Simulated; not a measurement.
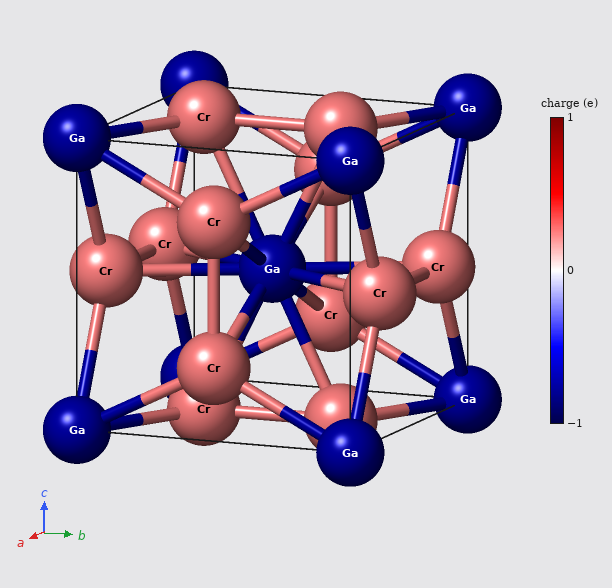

Shown here is a ball-and-stick view of the crystal, taken slightly off an axis. The lines enclose the simulation cell; boundary atoms appear with their images. The atoms of this Cr$_{3}$Ga cell are coloured by their Bader charge.

Run with DFT, PAW plane waves, r2SCAN and these settings: 500 eV cutoff, a 5×5×5 k-point grid, Fermi-Dirac smearing of 0.1 eV, collinear spins. The state is antiferromagnetic.

> Which atoms are positive and which negative?

Most positive: Cr; most negative: Ga. Charges: about Cr +0.2 e; Ga -0.7 e.

The picture shows a structure as deposited in the Crystallography Open Database, scaled to 102.4 % of the listed volume; the geometry isn't optimised. It was run through an electronic-structure code as a DFT input.

At this level of theory the cell isn't at rest (compressed, at 5 GPa), so its distances can differ from those at equilibrium, the more so the softer the solid, and its magnetic state may change on relaxation.

Timing: the run behind this (8 atoms in its input) needed 12 min of wall time on one thread (processor not recorded). The program was a development build.
